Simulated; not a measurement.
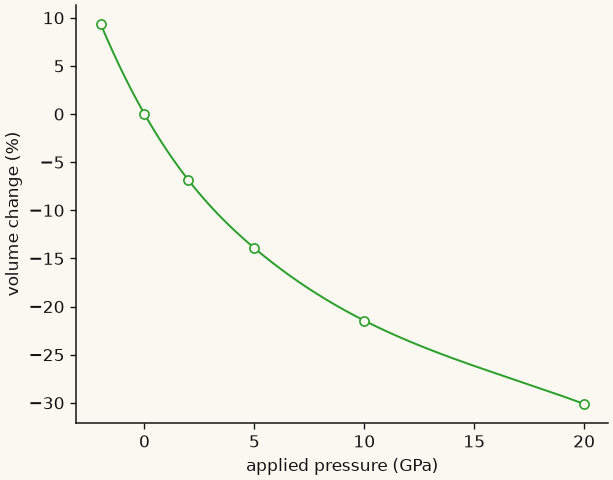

The plot gives the computed volume change against applied pressure for SiO₂, space group Ama2 (No. 40).

Cell as given: a = 8.291 Å, b = 5.052 Å, c = 5.052 Å, α = 120.98°, β = 90.00°, γ = 90.00°; 12 atoms.

Method: volume, enthalpy and cell of a crystal along a series of hydrostatic pressures at zero temperature, keeping its symmetry; changes are against the given cell; the k mesh follows the cell and the gap; plane waves with PAW datasets, Γ-centred k mesh. Level: r2SCAN, no spin polarisation.

wave cutoff 500 eV; occupations Gaussian; k mesh at zero pressure 4×6×6; smearing width at zero pressure 0.02 eV.

> Read off the course of the volume change.

It falls from 9.39 % at applied pressure −2 GPa to −30.12 % at 20 GPa.

Run times: 6 timed runs behind this (inputs of 12 atoms) needed 1.8 to 5.8 min of wall time each (median 3.5 min), on 2 threads of various AMD EPYC and Intel Xeon processors. The hosts were shared, and the program was a development build.
